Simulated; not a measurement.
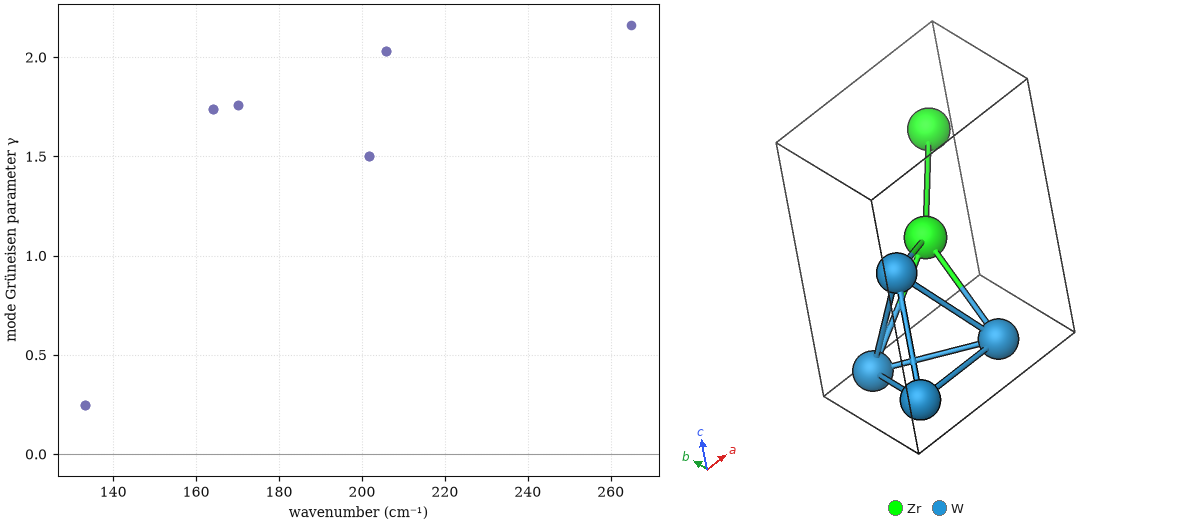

Mode Grüneisen parameters against frequency for ZrW₂, space group Fd-3m (No. 227). The cell is drawn beside the plot.

They run from 0.25 to 2.16; none is negative, so every mode shown stiffens under compression.

Computed with an electronic-structure code: mode Grüneisen parameters, minus d ln(frequency) over d ln(volume), from cells at 0.98 and 1.02 times the rest volume with shape and atoms relaxed, modes matched by rank; plane waves with PAW datasets, Γ-centred k mesh. Level: PBEsol, no spin polarisation.

```tsv
setting	value
wave cutoff	420 eV
k mesh	8×8×8
occupations	Fermi–Dirac
smearing width	0.15 eV
phonon method	linear response
q mesh	1×1×1
```

Structure:
```yaml
crystal:
  lattice:
    - [0.00000, 3.78996, 3.78996]
    - [3.78996, 0.00000, 3.78996]
    - [3.78996, 3.78996, 0.00000]
  atoms:
    - { symbol: Zr, position: [0.50000, 0.50000, 0.50000] }
    - { symbol: Zr, position: [0.75000, 0.75000, 0.75000] }
    - { symbol: W, position: [0.12500, 0.12500, 0.12500] }
    - { symbol: W, position: [0.62500, 0.12500, 0.12500] }
    - { symbol: W, position: [0.12500, 0.12500, 0.62500] }
    - { symbol: W, position: [0.12500, 0.62500, 0.12500] }
```

Note: bands taken in; metal sensitive to the k mesh.

Wall times: PBEsol single point (2 runs, 6 atoms), 3.6 to 3.8 s each; PBEsol cell relaxation (6 atoms), 16 s; PBEsol phonon run (3 runs), 98 s to 1.9 min each. They ran on 2 threads (processor not recorded). Each time covers all that its run computed. The program was a development build.
